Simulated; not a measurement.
The coordinates of a crystal:

```xyz
6
Lattice="4.8478 0.0000 0.0000 -2.4239 4.1983 0.0000 0.0000 0.0000 2.7953" Properties=species:S:1:pos:R:3 pbc="T T T"
Ti    2.4239    1.3994    1.3976
Ti    0.0000    2.7989    1.3976
Ti    0.0000    0.0000    0.0000
O     1.4614    2.5313    0.0000
O     1.9250    0.0000    0.0000
O     3.8853    1.6671    0.0000
```

### Interpret the file: composition, symmetry and coordination.

Its composition is TiO. Space group: P-62m (No. 189). Lattice: primitive hexagonal. Cell content 3 Ti, 3 O; Z = 3. The O atoms are each bonded to five Ti at 1.92 to 2.04 Å. Ti takes two kinds of site: 2d with six O and five Ti (2.04 Å to O, 2.80 Å to Ti); 1a with three O and two Ti in a distorted trigonal bipyramidal arrangement (1.92 Å to O, 2.80 Å to Ti). Some metal-metal contacts may not be counted. The bonds build a three-dimensional framework.

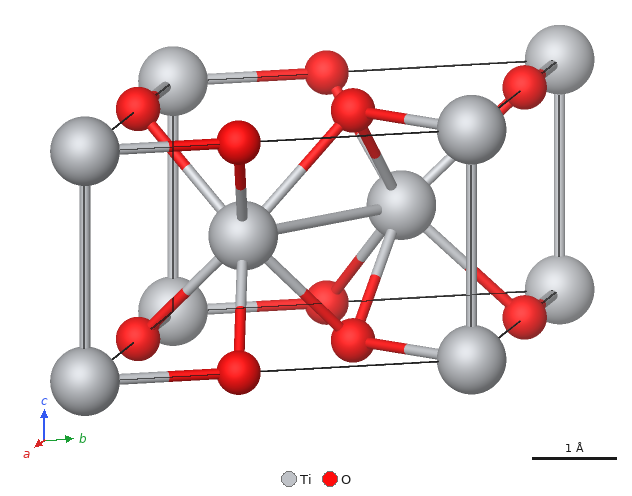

Shown here is a ball-and-stick view of the crystal, taken slightly off an axis. Thin lines show the conventional unit cell, with boundary atoms drawn in all their periodic places. Colours: titanium light grey, oxygen red.

The structure was taken from a structure listed in the Materials Project. It was relaxed at fixed volume with DFT PBE+U, scalar-relativistic, plane waves, PAW.

At this level of theory the cell isn't at rest (compressed, at 33 GPa), so its distances can differ from those at equilibrium, the more so the softer the solid.

Timing: the PBE+U fixed-volume relaxation behind this (6 atoms in its input) took 1.8 min on one thread of Intel Xeon Platinum 8488C (Sapphire Rapids), with a peak memory of 0.71 GiB. Command: `dft run input.yaml --threads 1 --pin off --max-ram 2560MiB --backend cpu --events-out ev --progress --plain --runs-dir out`. The host was shared, and the program was a development build.
